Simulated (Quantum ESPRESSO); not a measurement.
**Geometry relaxation of Cu (part 2 of 2)**

Cu (2 atoms in the cell); Kohn-Sham DFT of a periodic cell, PBEsol, GBRV 1.5 PBEsol, no spin polarisation (Quantum ESPRESSO 7.5); cutoff 761.92 eV, 10×10×6 k-mesh, fermi-dirac of 0.05 eV. The structure derives from a Materials Project entry.

Geometry of the input (Å; fractional positions):
```
2.5848  0.0000  0.0000
-1.2924  2.1946  0.0000
0.0000  0.0000  4.1126
Cu 0.6667  0.3333  0.7500
Cu 0.3333  0.6667  0.2500
```

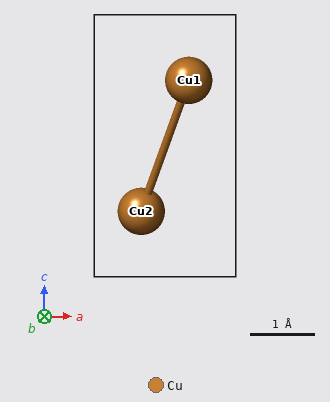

*The geometry at step 3 of the log (ball-and-stick view of the cell of the calculation, along the b axis; atoms are numbered from 1 in the order of the input).*

## Output, continued
```
     The total energy is F=E-TS. E is the sum of the following terms:
     one-electron contribution =    -533.08964155 Ry
     hartree contribution      =     289.39605889 Ry
     xc contribution           =     -76.79762889 Ry
     ewald contribution        =    -486.53144631 Ry

     convergence has been achieved in   7 iterations

     Forces acting on atoms (cartesian axes, Ry/au):

     atom    1 type  1   force =     0.00000000    0.00109380    0.00000000
     atom    2 type  1   force =     0.00000000   -0.00109380    0.00000000

     Total force =     0.001547     Total SCF correction =     0.000003

     Computing stress (Cartesian axis) and pressure

          total   stress  (Ry/bohr**3)                   (kbar)     P=      -42.92
  -0.00037372  -0.00000000   0.00000000          -54.98       -0.00        0.00
   0.00000000  -0.00027867   0.00000000            0.00      -40.99        0.00
   0.00000000   0.00000000  -0.00022289            0.00        0.00      -32.79

     Energy error            =      3.1E-06 Ry
     Gradient error          =      1.1E-03 Ry/Bohr

     number of scf cycles    =   3
     number of bfgs steps    =   2

     energy             old  =    -807.0232069743 Ry
     energy             new  =    -807.0232100819 Ry

     CASE: energy            _new < energy            _old

     new trust radius        =       0.0020540439 bohr
     new conv_thr            =            4.0E-12 Ry

ATOMIC_POSITIONS (angstrom)
Cu               1.2923893017        0.7340010455        3.0844282500
Cu              -0.0000000001        1.4605910462        1.0281427500

     NEW-OLD atomic charge density approx. for the potential

     Check: negative core charge=   -0.000002

     Self-consistent Calculation

     iteration #  1     ecut=    56.00 Ry     beta= 0.50
     Davidson diagonalization with overlap
     ethr =  1.00E-06,  avg # of iterations =  3.0

     Threshold (ethr) on eigenvalues was too large:
     Diagonalizing with lowered threshold

     Davidson diagonalization with overlap
     ethr =  1.75E-09,  avg # of iterations =  4.8

     total energy              =    -807.02321432 Ry
     estimated scf accuracy    <       0.00000108 Ry

     iteration #  2     ecut=    56.00 Ry     beta= 0.50
     Davidson diagonalization with overlap
     ethr =  2.84E-09,  avg # of iterations =  1.1

     total energy              =    -807.02321432 Ry
     estimated scf accuracy    <       0.00000013 Ry

     iteration #  3     ecut=    56.00 Ry     beta= 0.50
     Davidson diagonalization with overlap
     ethr =  3.41E-10,  avg # of iterations =  2.0

     total energy              =    -807.02321434 Ry
     estimated scf accuracy    <          2.4E-09 Ry

     iteration #  4     ecut=    56.00 Ry     beta= 0.50
     Davidson diagonalization with overlap
     ethr =  6.40E-12,  avg # of iterations =  2.2

     total energy              =    -807.02321434 Ry
     estimated scf accuracy    <          2.2E-09 Ry

     iteration #  5     ecut=    56.00 Ry     beta= 0.50
     Davidson diagonalization with overlap
     ethr =  5.89E-12,  avg # of iterations =  1.1

     total energy              =    -807.02321434 Ry
     estimated scf accuracy    <          2.5E-11 Ry

     iteration #  6     ecut=    56.00 Ry     beta= 0.50
     Davidson diagonalization with overlap
     ethr =  1.00E-13,  avg # of iterations =  3.0

     End of self-consistent calculation

     Number of k-points >= 100: set verbosity='high' to print the bands.

     the Fermi energy is    16.0522 ev

!    total energy              =    -807.02321434 Ry
     estimated scf accuracy    <          1.7E-12 Ry
     smearing contrib. (-TS)   =      -0.00055214 Ry
     internal energy E=F+TS    =    -807.02266221 Ry

     The total energy is F=E-TS. E is the sum of the following terms:
     one-electron contribution =    -533.08801324 Ry
     hartree contribution      =     289.39527433 Ry
     xc contribution           =     -76.79762419 Ry
     ewald contribution        =    -486.53229911 Ry

     convergence has been achieved in   6 iterations

     Forces acting on atoms (cartesian axes, Ry/au):

     atom    1 type  1   force =    -0.00000000    0.00098356    0.00000000
     atom    2 type  1   force =     0.00000000   -0.00098356    0.00000000

     Total force =     0.001391     Total SCF correction =     0.000007

     Computing stress (Cartesian axis) and pressure

          total   stress  (Ry/bohr**3)                   (kbar)     P=      -42.88
  -0.00037170   0.00000000   0.00000000          -54.68        0.00        0.00
   0.00000000  -0.00027980   0.00000000            0.00      -41.16        0.00
   0.00000000   0.00000000  -0.00022297            0.00        0.00      -32.80

     Energy error            =      4.3E-06 Ry
     Gradient error          =      9.8E-04 Ry/Bohr

     number of scf cycles    =   4
     number of bfgs steps    =   3

     energy             old  =    -807.0232100819 Ry
     energy             new  =    -807.0232143445 Ry

     CASE: energy            _new < energy            _old

     new trust radius        =       0.0030810659 bohr
     new conv_thr            =            4.0E-12 Ry

ATOMIC_POSITIONS (angstrom)
Cu               1.2923893017        0.7356314753        3.0844282500
Cu              -0.0000000001        1.4589606164        1.0281427500

     NEW-OLD atomic charge density approx. for the potential

     Check: negative core charge=   -0.000002

     Self-consistent Calculation

     iteration #  1     ecut=    56.00 Ry     beta= 0.50
     Davidson diagonalization with overlap
     ethr =  1.00E-06,  avg # of iterations =  3.6

     Threshold (ethr) on eigenvalues was too large:
     Diagonalizing with lowered threshold

     Davidson diagonalization with overlap
     ethr =  4.26E-09,  avg # of iterations =  4.5

     total energy              =    -807.02321979 Ry
     estimated scf accuracy    <       0.00000242 Ry

     iteration #  2     ecut=    56.00 Ry     beta= 0.50
     Davidson diagonalization with overlap
     ethr =  6.36E-09,  avg # of iterations =  1.1

     total energy              =    -807.02321980 Ry
     estimated scf accuracy    <       0.00000029 Ry

     iteration #  3     ecut=    56.00 Ry     beta= 0.50
     Davidson diagonalization with overlap
     ethr =  7.69E-10,  avg # of iterations =  2.0

     total energy              =    -807.02321985 Ry
     estimated scf accuracy    <          5.0E-09 Ry

     iteration #  4     ecut=    56.00 Ry     beta= 0.50
     Davidson diagonalization with overlap
     ethr =  1.31E-11,  avg # of iterations =  2.3

     total energy              =    -807.02321985 Ry
     estimated scf accuracy    <          4.0E-09 Ry

     iteration #  5     ecut=    56.00 Ry     beta= 0.50
     Davidson diagonalization with overlap
     ethr =  1.06E-11,  avg # of iterations =  1.3

     total energy              =    -807.02321985 Ry
     estimated scf accuracy    <          7.2E-11 Ry

     iteration #  6     ecut=    56.00 Ry     beta= 0.50
     Davidson diagonalization with overlap
     ethr =  1.89E-13,  avg # of iterations =  3.0

     End of self-consistent calculation

     Number of k-points >= 100: set verbosity='high' to print the bands.

     the Fermi energy is    16.0519 ev

!    total energy              =    -807.02321985 Ry
     estimated scf accuracy    <          3.2E-12 Ry
     smearing contrib. (-TS)   =      -0.00055196 Ry
     internal energy E=F+TS    =    -807.02266789 Ry

     The total energy is F=E-TS. E is the sum of the following terms:
     one-electron contribution =    -533.08571075 Ry
     hartree contribution      =     289.39414832 Ry
     xc contribution           =     -76.79761473 Ry
     ewald contribution        =    -486.53349073 Ry

     convergence has been achieved in   6 iterations

     Forces acting on atoms (cartesian axes, Ry/au):

     atom    1 type  1   force =     0.00000000    0.00081550    0.00000000
     atom    2 type  1   force =     0.00000000   -0.00081550    0.00000000

     Total force =     0.001153     Total SCF correction =     0.000014

     Computing stress (Cartesian axis) and pressure

          total   stress  (Ry/bohr**3)                   (kbar)     P=      -42.89
  -0.00036919  -0.00000000   0.00000000          -54.31       -0.00        0.00
   0.00000000  -0.00028198   0.00000000            0.00      -41.48        0.00
   0.00000000   0.00000000  -0.00022354            0.00        0.00      -32.88

     Energy error            =      5.5E-06 Ry
     Gradient error          =      8.2E-04 Ry/Bohr

     number of scf cycles    =   5
     number of bfgs steps    =   4

     energy             old  =    -807.0232143445 Ry
     energy             new  =    -807.0232198504 Ry

     CASE: energy            _new < energy            _old

     new trust radius        =       0.0046215988 bohr
     new conv_thr            =            4.0E-12 Ry

ATOMIC_POSITIONS (angstrom)
Cu               1.2923893017        0.7380771201        3.0844282500
Cu              -0.0000000001        1.4565149716        1.0281427500

     NEW-OLD atomic charge density approx. for the potential

     Check: negative core charge=   -0.000002

     Self-consistent Calculation

     iteration #  1     ecut=    56.00 Ry     beta= 0.50
     Davidson diagonalization with overlap
     ethr =  1.00E-06,  avg # of iterations =  4.2

     Threshold (ethr) on eigenvalues was too large:
     Diagonalizing with lowered threshold

     Davidson diagonalization with overlap
     ethr =  1.28E-08,  avg # of iterations =  3.5

     total energy              =    -807.02322602 Ry
     estimated scf accuracy    <       0.00000538 Ry

     iteration #  2     ecut=    56.00 Ry     beta= 0.50
     Davidson diagonalization with overlap
     ethr =  1.42E-08,  avg # of iterations =  1.1

     total energy              =    -807.02322601 Ry
     estimated scf accuracy    <       0.00000067 Ry

     iteration #  3     ecut=    56.00 Ry     beta= 0.50
     Davidson diagonalization with overlap
     ethr =  1.77E-09,  avg # of iterations =  2.0

     total energy              =    -807.02322613 Ry
     estimated scf accuracy    <       0.00000001 Ry

     iteration #  4     ecut=    56.00 Ry     beta= 0.50
     Davidson diagonalization with overlap
     ethr =  3.90E-11,  avg # of iterations =  2.2

     total energy              =    -807.02322614 Ry
     estimated scf accuracy    <       0.00000001 Ry

     iteration #  5     ecut=    56.00 Ry     beta= 0.50
     Davidson diagonalization with overlap
     ethr =  3.32E-11,  avg # of iterations =  1.1

     total energy              =    -807.02322614 Ry
     estimated scf accuracy    <          1.6E-10 Ry

     iteration #  6     ecut=    56.00 Ry     beta= 0.50
     Davidson diagonalization with overlap
     ethr =  4.23E-13,  avg # of iterations =  3.0

     total energy              =    -807.02322614 Ry
     estimated scf accuracy    <          7.5E-12 Ry

     iteration #  7     ecut=    56.00 Ry     beta= 0.50
     Davidson diagonalization with overlap
     ethr =  1.00E-13,  avg # of iterations =  1.9

     End of self-consistent calculation

     Number of k-points >= 100: set verbosity='high' to print the bands.

     the Fermi energy is    16.0516 ev

!    total energy              =    -807.02322614 Ry
     estimated scf accuracy    <          1.2E-12 Ry
     smearing contrib. (-TS)   =      -0.00055161 Ry
     internal energy E=F+TS    =    -807.02267453 Ry

     The total energy is F=E-TS. E is the sum of the following terms:
     one-electron contribution =    -533.08259393 Ry
     hartree contribution      =     289.39260035 Ry
     xc contribution           =     -76.79759818 Ry
     ewald contribution        =    -486.53508278 Ry

     convergence has been achieved in   7 iterations

     Forces acting on atoms (cartesian axes, Ry/au):

     atom    1 type  1   force =     0.00000000    0.00055882    0.00000000
     atom    2 type  1   force =     0.00000000   -0.00055882    0.00000000

     Total force =     0.000790     Total SCF correction =     0.000011

     Computing stress (Cartesian axis) and pressure

          total   stress  (Ry/bohr**3)                   (kbar)     P=      -43.01
  -0.00036612   0.00000000   0.00000000          -53.86        0.00        0.00
  -0.00000000  -0.00028597  -0.00000000           -0.00      -42.07       -0.00
   0.00000000   0.00000000  -0.00022495            0.00        0.00      -33.09

     Energy error            =      6.3E-06 Ry
     Gradient error          =      5.6E-04 Ry/Bohr

     number of scf cycles    =   6
     number of bfgs steps    =   5

     energy             old  =    -807.0232198504 Ry
     energy             new  =    -807.0232261406 Ry

     CASE: energy            _new < energy            _old

     new trust radius        =       0.0069323983 bohr
     new conv_thr            =            4.0E-12 Ry

ATOMIC_POSITIONS (angstrom)
Cu               1.2923893017        0.7417455873        3.0844282500
Cu              -0.0000000001        1.4528465044        1.0281427500

     NEW-OLD atomic charge density approx. for the potential

     Check: negative core charge=   -0.000002

     Self-consistent Calculation

     iteration #  1     ecut=    56.00 Ry     beta= 0.50
     Davidson diagonalization with overlap
     ethr =  1.00E-06,  avg # of iterations =  4.6

     Threshold (ethr) on eigenvalues was too large:
     Diagonalizing with lowered threshold

     Davidson diagonalization with overlap
     ethr =  2.89E-08,  avg # of iterations =  3.5

     total energy              =    -807.02323097 Ry
     estimated scf accuracy    <       0.00001207 Ry

     iteration #  2     ecut=    56.00 Ry     beta= 0.50
     Davidson diagonalization with overlap
     ethr =  3.18E-08,  avg # of iterations =  1.1

     total energy              =    -807.02323093 Ry
     estimated scf accuracy    <       0.00000153 Ry

     iteration #  3     ecut=    56.00 Ry     beta= 0.50
     Davidson diagonalization with overlap
     ethr =  4.03E-09,  avg # of iterations =  2.0

     total energy              =    -807.02323121 Ry
     estimated scf accuracy    <       0.00000008 Ry

     iteration #  4     ecut=    56.00 Ry     beta= 0.50
     Davidson diagonalization with overlap
     ethr =  2.20E-10,  avg # of iterations =  2.1

     total energy              =    -807.02323124 Ry
     estimated scf accuracy    <       0.00000002 Ry

     iteration #  5     ecut=    56.00 Ry     beta= 0.50
     Davidson diagonalization with overlap
     ethr =  5.16E-11,  avg # of iterations =  1.1

     total energy              =    -807.02323124 Ry
     estimated scf accuracy    <          9.5E-10 Ry

     iteration #  6     ecut=    56.00 Ry     beta= 0.50
     Davidson diagonalization with overlap
     ethr =  2.49E-12,  avg # of iterations =  2.0

     total energy              =    -807.02323124 Ry
     estimated scf accuracy    <          5.7E-11 Ry

     iteration #  7     ecut=    56.00 Ry     beta= 0.50
     Davidson diagonalization with overlap
     ethr =  1.49E-13,  avg # of iterations =  2.0

     End of self-consistent calculation

     Number of k-points >= 100: set verbosity='high' to print the bands.

     the Fermi energy is    16.0512 ev

!    total energy              =    -807.02323124 Ry
     estimated scf accuracy    <          7.1E-13 Ry
     smearing contrib. (-TS)   =      -0.00055084 Ry
     internal energy E=F+TS    =    -807.02268041 Ry

     The total energy is F=E-TS. E is the sum of the following terms:
     one-electron contribution =    -533.07881962 Ry
     hartree contribution      =     289.39076326 Ry
     xc contribution           =     -76.79758712 Ry
     ewald contribution        =    -486.53703693 Ry

     convergence has been achieved in   7 iterations

     Forces acting on atoms (cartesian axes, Ry/au):

     atom    1 type  1   force =     0.00000000    0.00018018    0.00000000
     atom    2 type  1   force =     0.00000000   -0.00018018    0.00000000

     Total force =     0.000255     Total SCF correction =     0.000001

     Computing stress (Cartesian axis) and pressure

          total   stress  (Ry/bohr**3)                   (kbar)     P=      -43.04
  -0.00036068   0.00000000   0.00000000          -53.06        0.00        0.00
   0.00000000  -0.00029110   0.00000000            0.00      -42.82        0.00
   0.00000000   0.00000000  -0.00022591            0.00        0.00      -33.23

     Energy error            =      5.1E-06 Ry
     Gradient error          =      1.8E-04 Ry/Bohr

     bfgs converged in   7 scf cycles and   6 bfgs steps
     (criteria: energy <  1.0E-05 Ry, force <  4.0E-04 Ry/Bohr)

     End of BFGS Geometry Optimization

     Final energy             =    -807.0232312421 Ry

     File ./tmp/pwscf.bfgs deleted, as requested
Begin final coordinates

ATOMIC_POSITIONS (angstrom)
Cu               1.2923893017        0.7417455873        3.0844282500
Cu              -0.0000000001        1.4528465044        1.0281427500
End final coordinates

=------------------------------------------------------------------------------=
   JOB DONE.
=------------------------------------------------------------------------------=
```

## Trajectory as extended XYZ (Å, eV, eV/Å), 7 frames, from step=0 to step=6
```
2
Lattice="2.5848 0.0000 0.0000 -1.2924 2.1946 0.0000 0.0000 0.0000 4.1126" Properties=species:S:1:pos:R:3:forces:R:3 step=0 energy=-10980.11006
Cu    1.2924    0.7315    3.0844    0.0000   0.0320   0.0000
Cu    0.0000    1.4631    1.0281    0.0000  -0.0320   0.0000
2
Lattice="2.5848 0.0000 0.0000 -1.2924 2.1946 0.0000 0.0000 0.0000 4.1126" Properties=species:S:1:pos:R:3:forces:R:3 step=1 energy=-10980.11010
Cu    1.2924    0.7322    3.0844    0.0000   0.0301   0.0000
Cu    0.0000    1.4624    1.0281    0.0000  -0.0301   0.0000
2
Lattice="2.5848 0.0000 0.0000 -1.2924 2.1946 0.0000 0.0000 0.0000 4.1126" Properties=species:S:1:pos:R:3:forces:R:3 step=2 energy=-10980.11014
Cu    1.2924    0.7329    3.0844    0.0000   0.0281   0.0000
Cu    0.0000    1.4617    1.0281    0.0000  -0.0281   0.0000
2
Lattice="2.5848 0.0000 0.0000 -1.2924 2.1946 0.0000 0.0000 0.0000 4.1126" Properties=species:S:1:pos:R:3:forces:R:3 step=3 energy=-10980.11020
Cu    1.2924    0.7340    3.0844    0.0000   0.0253   0.0000
Cu    0.0000    1.4606    1.0281    0.0000  -0.0253   0.0000
2
Lattice="2.5848 0.0000 0.0000 -1.2924 2.1946 0.0000 0.0000 0.0000 4.1126" Properties=species:S:1:pos:R:3:forces:R:3 step=4 energy=-10980.11027
Cu    1.2924    0.7356    3.0844    0.0000   0.0210   0.0000
Cu    0.0000    1.4590    1.0281    0.0000  -0.0210   0.0000
2
Lattice="2.5848 0.0000 0.0000 -1.2924 2.1946 0.0000 0.0000 0.0000 4.1126" Properties=species:S:1:pos:R:3:forces:R:3 step=5 energy=-10980.11036
Cu    1.2924    0.7381    3.0844    0.0000   0.0144   0.0000
Cu    0.0000    1.4565    1.0281    0.0000  -0.0144   0.0000
2
Lattice="2.5848 0.0000 0.0000 -1.2924 2.1946 0.0000 0.0000 0.0000 4.1126" Properties=species:S:1:pos:R:3:forces:R:3 step=6 energy=-10980.11043
Cu    1.2924    0.7417    3.0844    0.0000   0.0046   0.0000
Cu    0.0000    1.4528    1.0281    0.0000  -0.0046   0.0000
```

## Results in brief

| quantity | value |
| --- | --- |
| outcome | converged |
| space group (tolerance 0.01 Å) | Cmcm (63) |
| electrons treated | 38 |
| free energy | −10980.1104 eV |
| Fermi energy | 16.051 eV |
| gap on the k-point mesh | none (metallic) |
| pressure | −4.30 GPa |
| final volume | 23.33 Å³ |
| largest force (length of the vector) at the end | 0.005 eV/Å |
| final cell | a = 2.585 Å, b = 2.547 Å, c = 4.113 Å, α = 90.00°, β = 90.00°, γ = 120.49° |
| hardware | 2 threads of Arm Neoverse N1, 24 GiB of memory available, shared host |
| wall time | 5.2 min (CPU time 10 min) |
| peak memory | 0.24 GiB |
